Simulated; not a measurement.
**Geometry relaxation of Ag5O (part 2 of 2)**

The same run, continued: Ag5O (slab, 6 atoms in the cell); DFT r2SCAN, scalar-relativistic, plane waves, PAW, no spin polarisation; cutoff 500 eV, 12×12×1 k-mesh, Gaussian smearing of 0.1 eV. The structure derives from an entry of the Crystallography Open Database. The input holds or restrains some coordinates. It belongs to a series of runs on one base structure; here: O put at a top Ag site.

Geometry of the input (Å; fractional positions):
```
2.9037  0.0000  0.0000
-1.4518  2.5147  0.0000
0.0000  0.0000  28.4957
Ag 0.6667  0.3333  0.2983
Ag 0.3333  0.6667  0.3816
Ag 0.6667  0.3333  0.4642
Ag 0.3333  0.6667  0.5467
Ag 0.6667  0.3333  0.6303
O  0.6667  0.3333  0.7047
```

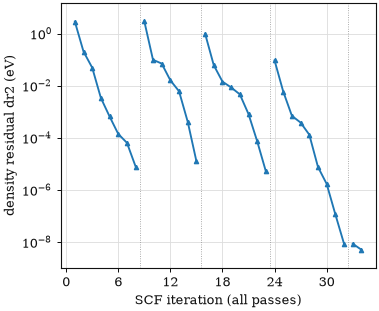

**Figure 1.** Convergence of the self-consistent field: density residual dr2 against the SCF iteration. Dotted lines part the SCF passes that the log prints in full.

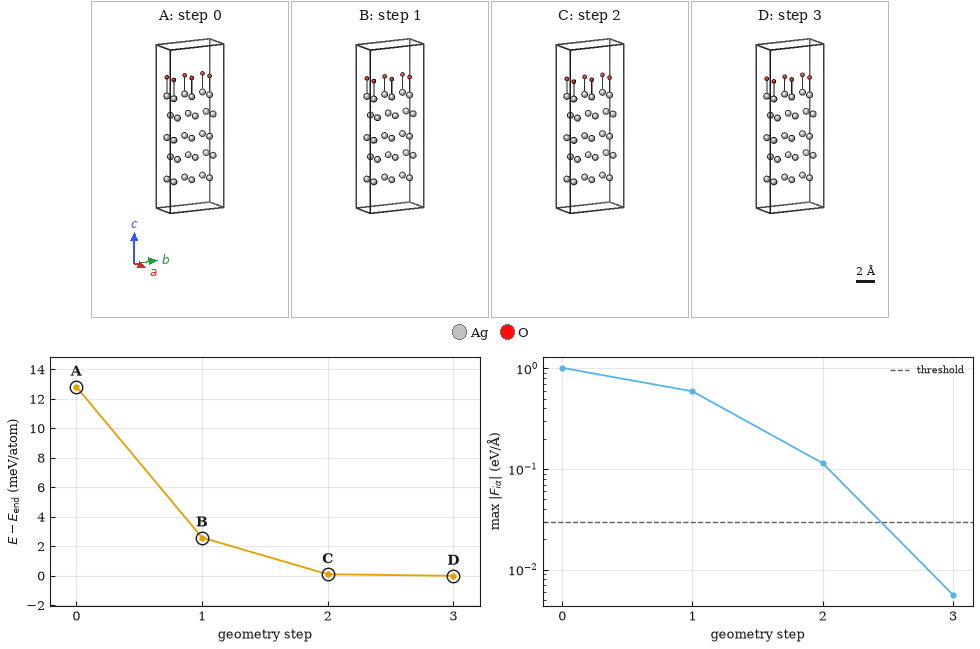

**Figure 2.** Frames of the restrained relaxation (ball-and-stick view of the 2 × 3 repeat of the cell, with the vacuum cut short, seen slightly off an axis) above the curves, on which the letters mark them (the first geometry is step 0 here and step 1 in the log).

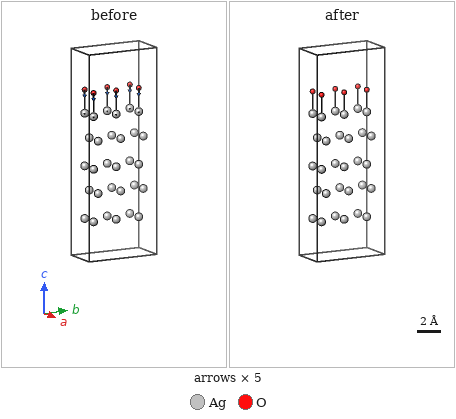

**Figure 3.** Before (left) and after (right) the restrained relaxation, at one scale (ball-and-stick view of the 2 × 3 repeat of the cell, with the vacuum cut short, seen slightly off an axis). The blue arrows give the displacements, magnified 5 times. Over 3 geometry steps the energy falls by 12.8 meV per atom. The largest force component left free by the constraints goes from 1 to 0.0056 eV/Å. The largest move is that of O6, 0.16 Å. By element the largest moves are O 0.16 Å, Ag 0.03 Å. The lattice vectors keep their values. Distances before and after: Ag5–O6 2.120 → 1.988 Å. (Atoms are counted from 1 in the order of the input.)

```
WARN: The output density's exchange-correlation potential varies sharply where the density is thin. Do not read a vacuum level from v_tot or v_xc, or from such a field of the output density. On a cell that repeats whose density bears no net charge and no dipole along the vacuum's axis use v_es (v_loc + v_h of the components); under efield.dipole_correction with no amplitude use v_es + v_field, which holds any external_charges[].barrier, or the levels of the report's work_function block, which leave it out; under a non-zero efield.amplitude the vacuum is tilted and has no level; on a cell that repeats and bears such a dipole with no correction it is tilted too, and efield.dipole_correction with no amplitude gives each side of its ramp a level where efield: is served; in a cell that repeats whose density bears a net charge (total_charge, or a fill off its count) it is curved and has none; of a slab under crystal.periodic whose density bears no net charge use v_es, which has a level on each side, short of where the two are joined; of another it falls or rises all the way out and has none; of a slab beside external_charges read slab_vacuum_level instead, which it has where they leave it neutral. The grid or the basis barely resolves most such structure, and the values can differ between equally converged runs; as a rule a tighter scf.convergence.dr2_threshold does not remove it. Where the density itself ripples (under the LDA too) a higher basis.ecutwfc lessens it. The files hold the spikes' plane waves up to the density's cutoff. Files: v_tot_of_output_density and the like, and their columns of v_z.tsv (output.write_potential); v_xc_of_output_density and the like, and their columns of v_comp_z.tsv (output.write_potential_components). Measured: with its Gaussian average of σ = 0.25 Å subtracted twice, the exchange-correlation potential is over 0.1 eV at 7976 of the grid points where the equally averaged density (valence and model cores) is under 1e-3 e/Å³, and 0.791 eV at the most among them, at an averaged density of 4.6e-9 e/Å³. The input density's (outcome.potential() and, of a run that writes arrays, v_tot and v_xc) is over 0.1 eV, so measured, at 122 points of its own thin density, 0.349 eV at the most. See output.write_potential in the manual, Limitations
SCF converged after 2 iterations
Free energy (F): -38582.460894 eV
Harris-Foulkes:  -38582.460894 eV  (|F-HF|=2.21e-9)
Internal energy: -38582.425173 eV  (E = F + TS)
E sigma→0 (E₀):  -38582.443034 eV
Entropy (-TS):   -0.035721 eV (-5.954 meV/atom)
Fermi energy:    3.296447 eV
Dipole field:    D = -0.191509 V/Å  (p = -0.220211 e·Å, saw-weighted, corrected)
Work function:   Φ+ = 9.7189 eV   Φ− = 4.2617 eV
Levels:          The Fermi level and band energies are counted from a zero that moves with the ramp; work functions are not
--- Per-component energies (eV) ---
  E_band       = -2616.976272
  E_kinetic    = 2806.393215
  E_local      = -200290.469283  (includes V_loc(G=0)·N_el)
  E_nonlocal   = 454.876088
  E_hartree    = 98953.962814
  E_xc         = -960.783713
  E_vxc        = -1414.431972  (∫ρ·V_xc dr)
  E_paw        = -19769.557441  (= ΣΔE_a)
  E_vpaw       = -2170.345520  (= ΣTr[D̂ρ^β])
  E_aug_tail   = 0.001231  (compensation charges beyond the density's cutoff)
  E_vtau       = 102.053290  (kinetic-family band-sum trace: ∫τ·v_τ [+ j·A + Jᵃ·Aᵃ] dr)
  E_efield     = 0.021086  (sawtooth field / dipole correction)
  E_vefield    = -12.959567  (∫n·V_field dr)
  E_ewald      = 80225.709324
  E_core_change = -2.578495  (= ΣΔE_core)
  E_smearing   = -0.035721  (= −TS)
  E_closure    = 0.000000  (closes the sum)
  Σ components = -38582.460894   (vs F -38582.460894, Δ=0.00e0)
--- Forces (eV/Å), atoms counted from 1 ---
  atom   1  Ag     0.00000000    -0.00000000     0.04671609
  atom   2  Ag     0.00000000     0.00000000    -0.04749630
  atom   3  Ag     0.00000000     0.00000000     0.00088739
  atom   4  Ag     0.00000000     0.00000000    -0.00277132
  atom   5  Ag    -0.00000000    -0.00000000    -0.00294885
  atom   6  O      0.00000000     0.00000000     0.00562028
  max |Σ_I F_I| component: 7.29e-6 eV/Å
--- Band table (eV; the first three rows and the last of 19) ---
  k-point 0: bands = ["-91.4160", "-91.4113", "-91.3665", "-91.2720", "-90.9988", "-54.0842", "-54.0422", "-53.9674", "-53.9674", "-53.9632", "-53.9632", "-53.9590", "-53.9139", "-53.9139", "-53.8642", "-53.8387", "-53.8387", "-53.6318", "-53.5228", "-53.5228", "-14.3020", "-4.3441", "-3.6327", "-3.3642", "-3.1560", "-2.8057", "-1.8774", "-1.8682", "-1.8401", "-1.8401", "-1.8309", "-1.8309", "-1.6932", "-1.6932", "-1.5680", "-1.5680", "-1.2902", "-1.2902", "-1.2519", "-1.0178", "-1.0178", "-0.7100", "-0.7100", "-0.4218", "-0.4218", "-0.2422", "-0.2422", "-0.1368", "-0.1368", "0.2058", "1.7926", "3.1438", "3.7391", "3.7391", "7.2693", "7.8313", "8.9815", "10.1552", "11.6774", "12.9069", "13.5590"]
  k-point 1: bands = ["-91.4152", "-91.4105", "-91.3658", "-91.2712", "-90.9981", "-54.0816", "-54.0415", "-53.9770", "-53.9736", "-53.9696", "-53.9654", "-53.9559", "-53.9217", "-53.9158", "-53.8637", "-53.8467", "-53.8407", "-53.6311", "-53.5307", "-53.5248", "-14.2652", "-4.1527", "-3.4538", "-3.2469", "-3.0134", "-2.6773", "-1.9688", "-1.9156", "-1.8810", "-1.8561", "-1.7533", "-1.7428", "-1.7158", "-1.6210", "-1.6037", "-1.4821", "-1.4138", "-1.3072", "-1.2428", "-1.0607", "-1.0220", "-0.7260", "-0.7094", "-0.6506", "-0.4334", "-0.3971", "-0.2347", "-0.2173", "-0.1250", "0.6059", "2.0695", "3.4949", "3.6077", "3.7099", "7.3712", "7.9718", "9.1382", "10.3228", "11.8476", "13.0750", "13.7193"]
  k-point 2: bands = ["-91.4131", "-91.4084", "-91.3639", "-91.2692", "-90.9961", "-54.0744", "-54.0404", "-54.0006", "-53.9963", "-53.9755", "-53.9712", "-53.9557", "-53.9422", "-53.9211", "-53.8690", "-53.8617", "-53.8463", "-53.6291", "-53.5524", "-53.5304", "-14.1630", "-3.6431", "-3.0367", "-2.9834", "-2.7045", "-2.4103", "-2.1362", "-2.0683", "-1.9885", "-1.9272", "-1.7742", "-1.7043", "-1.5486", "-1.5172", "-1.5027", "-1.4288", "-1.3570", "-1.3105", "-1.2285", "-1.1448", "-0.9797", "-0.9168", "-0.8136", "-0.6981", "-0.5255", "-0.4575", "-0.2248", "-0.0948", "0.0502", "1.1947", "2.6745", "3.2195", "3.6309", "4.4338", "7.6609", "8.4214", "9.6063", "10.8150", "12.3491", "13.5716", "14.1854"]
  k-point 18: bands = ["-91.4031", "-91.3982", "-91.3549", "-91.2595", "-90.9866", "-54.0658", "-54.0562", "-54.0523", "-54.0502", "-54.0483", "-54.0221", "-53.9957", "-53.9776", "-53.9691", "-53.9239", "-53.9200", "-53.8554", "-53.6198", "-53.6066", "-53.6058", "-13.6375", "-2.8729", "-2.6028", "-2.5796", "-2.4778", "-2.4213", "-2.2509", "-2.1925", "-2.1039", "-2.0174", "-1.7624", "-1.7119", "-1.5896", "-1.4619", "-1.4560", "-1.2493", "-1.1751", "-1.0982", "-0.9933", "-0.7296", "-0.7011", "-0.4150", "-0.3559", "-0.2302", "-0.2028", "-0.1286", "2.2414", "2.2689", "3.2655", "6.6331", "6.7077", "6.8730", "7.1043", "7.5622", "7.8849", "8.3468", "9.2062", "9.2248", "10.5196", "10.6361", "10.7225"]
--- Relaxed structure (4 steps of the walk, 4 accepted, 0 SCFs on fresh bases) ---
  F+E_penalty+E_count = -38582.46089445 eV   max|allowed force component| = 5.622e-3 eV/Å
  atoms:
    - { symbol: Ag, position: [0.6666666666666667, 0.3333333333333333, 0.2982906961] }
    - { symbol: Ag, position: [0.3333333333333333, 0.6666666666666666, 0.38159883659999994] }
    - { symbol: Ag, position: [0.6666666666666667, 0.3333333333333333, 0.4638219588761923] }
    - { symbol: Ag, position: [0.3333333333333333, 0.6666666666666666, 0.5468872857492322] }
    - { symbol: Ag, position: [0.6666666666666667, 0.3333333333333333, 0.6291342140921422] }
    - { symbol: O, position: [0.6666666666666667, 0.3333333333333333, 0.6989110643125813] }
```

Trajectory as extended XYZ (Å, eV, eV/Å), 4 frames, from step=1 to step=4
```
6
Lattice="2.9037 0.0000 0.0000 -1.4518 2.5147 0.0000 0.0000 0.0000 28.4957" Properties=species:S:1:pos:R:3:forces:R:3 step=1 energy=-38582.38393
Ag    1.4518    0.8382    8.5000    0.0000   0.0000   0.0400
Ag    0.0000    1.6764   10.8739    0.0000   0.0000  -0.0200
Ag    1.4518    0.8382   13.2270    0.0000   0.0000  -0.0647
Ag    0.0000    1.6764   15.5800    0.0000   0.0000   0.1714
Ag    1.4518    0.8382   17.9608    0.0000   0.0000   0.8889
O     1.4518    0.8382   20.0808    0.0000   0.0000  -1.0140
6
Lattice="2.9037 0.0000 0.0000 -1.4518 2.5147 0.0000 0.0000 0.0000 28.4957" Properties=species:S:1:pos:R:3:forces:R:3 step=2 energy=-38582.44532
Ag    1.4518    0.8382    8.5000    0.0000   0.0000   0.0460
Ag    0.0000    1.6764   10.8739    0.0000   0.0000  -0.0226
Ag    1.4518    0.8382   13.2239    0.0000   0.0000   0.0357
Ag    0.0000    1.6764   15.6145    0.0000   0.0000  -0.1901
Ag    1.4518    0.8382   17.9176    0.0000   0.0000   0.5922
O     1.4518    0.8382   19.9571    0.0000   0.0000  -0.4640
6
Lattice="2.9037 0.0000 0.0000 -1.4518 2.5147 0.0000 0.0000 0.0000 28.4957" Properties=species:S:1:pos:R:3:forces:R:3 step=3 energy=-38582.46025
Ag    1.4518    0.8382    8.5000    0.0000   0.0000   0.0462
Ag    0.0000    1.6764   10.8739    0.0000   0.0000  -0.0574
Ag    1.4518    0.8382   13.2137    0.0000   0.0000  -0.0012
Ag    0.0000    1.6764   15.5766    0.0000   0.0000   0.0029
Ag    1.4518    0.8382   17.9193    0.0000   0.0000  -0.1049
O     1.4518    0.8382   19.8977    0.0000   0.0000   0.1142
6
Lattice="2.9037 0.0000 0.0000 -1.4518 2.5147 0.0000 0.0000 0.0000 28.4957" Properties=species:S:1:pos:R:3:forces:R:3 step=4 energy=-38582.46089
Ag    1.4518    0.8382    8.5000    0.0000   0.0000   0.0467
Ag    0.0000    1.6764   10.8739    0.0000   0.0000  -0.0475
Ag    1.4518    0.8382   13.2169    0.0000   0.0000   0.0009
Ag    0.0000    1.6764   15.5839    0.0000   0.0000  -0.0028
Ag    1.4518    0.8382   17.9276    0.0000   0.0000  -0.0030
O     1.4518    0.8382   19.9160    0.0000   0.0000   0.0056
```

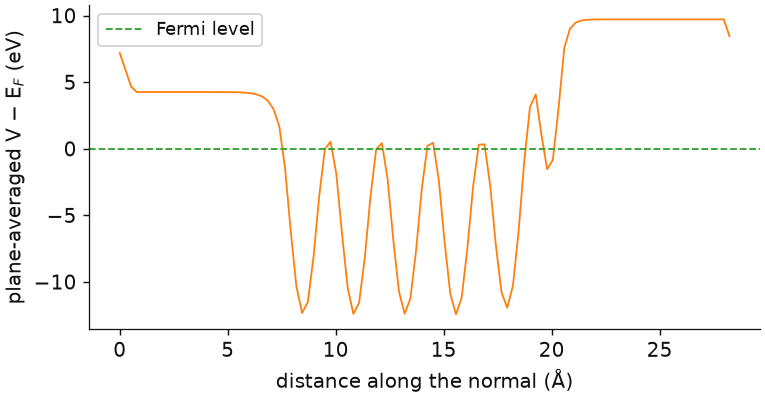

**Figure 4.** Plane average of the electrostatic potential energy of an electron across the cell, from the Fermi level. The vacuum level lies 9.72 eV above the Fermi level on the upper side and 4.26 eV on the lower.

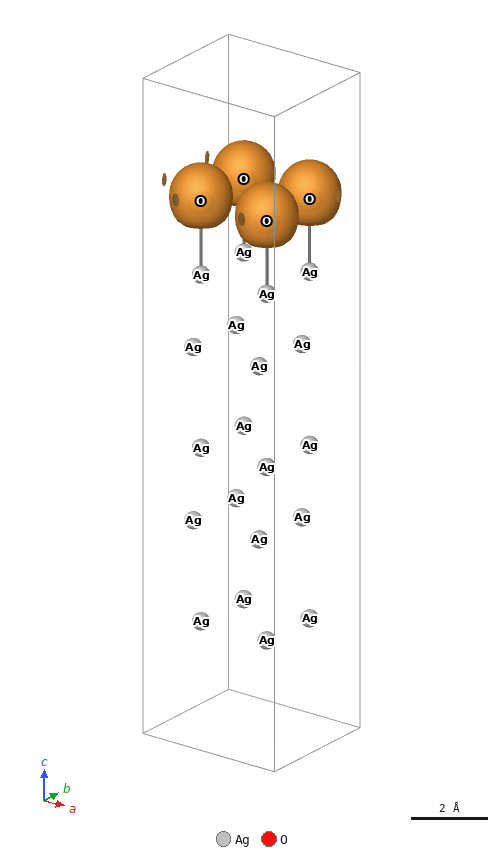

**Figure 5.** Isosurface of the electron localisation function at 0.7 (orange), seen slightly off an axis. Only the valence region is drawn (cores and ρ < 0.01 e/Å³ removed). Sticks mark near contacts. Along the contacts the grid gives the following. Ag–O (1.99 Å): the ELF peaks at about 0.85 in the valence shell of O, 0.6 Å from its nucleus, and drops to about 0.15 between the two atoms (no shared pair; the contact is polar). In a PAW calculation such maps are meaningful between the atoms, not at the nuclei.

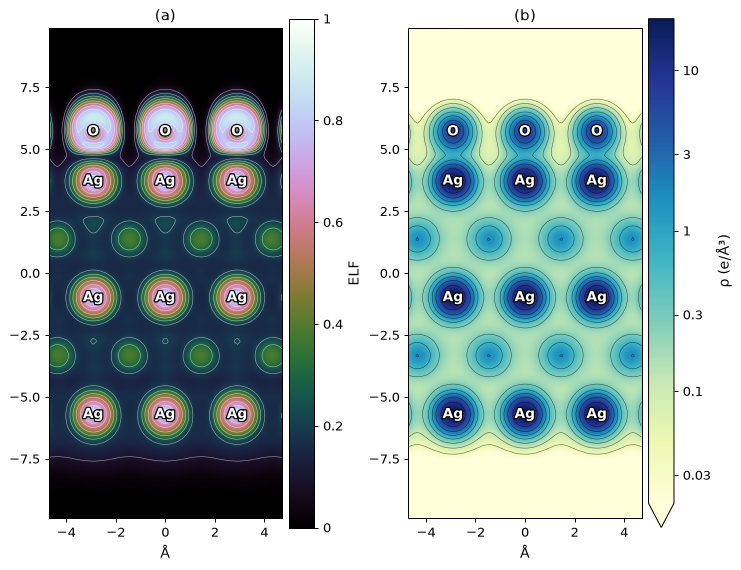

**Figure 6.** (a) electron localisation function; (b) valence electron density on the (11̄0) plane of the calculation cell, a cut from vacuum to vacuum. Atoms in the plane: Ag and O. Ag–O (1.99 Å): the density is about 0.84 e/Å³ at the midpoint; the ELF peaks at about 0.85 in the valence shell of O, 0.6 Å from its nucleus, and drops to about 0.15 between the two atoms (no shared pair; the contact is polar). The density dies away to nearly zero in the vacuum. The strong features right at Ag lie inside the PAW spheres (semicore, d or f shells) and say nothing about bonding.

Time and hardware: the r2SCAN relaxation behind this (6 atoms in its input) took 90 s on 2 threads of Intel Xeon Platinum 8488C (Sapphire Rapids), with a peak memory of 1.2 GiB. The command was `dft run input.yaml --threads 2 --pin off --max-ram 5120MiB --backend cpu --events-out ev --progress --plain --runs-dir out`. The host was shared with other jobs. The program was a development build.
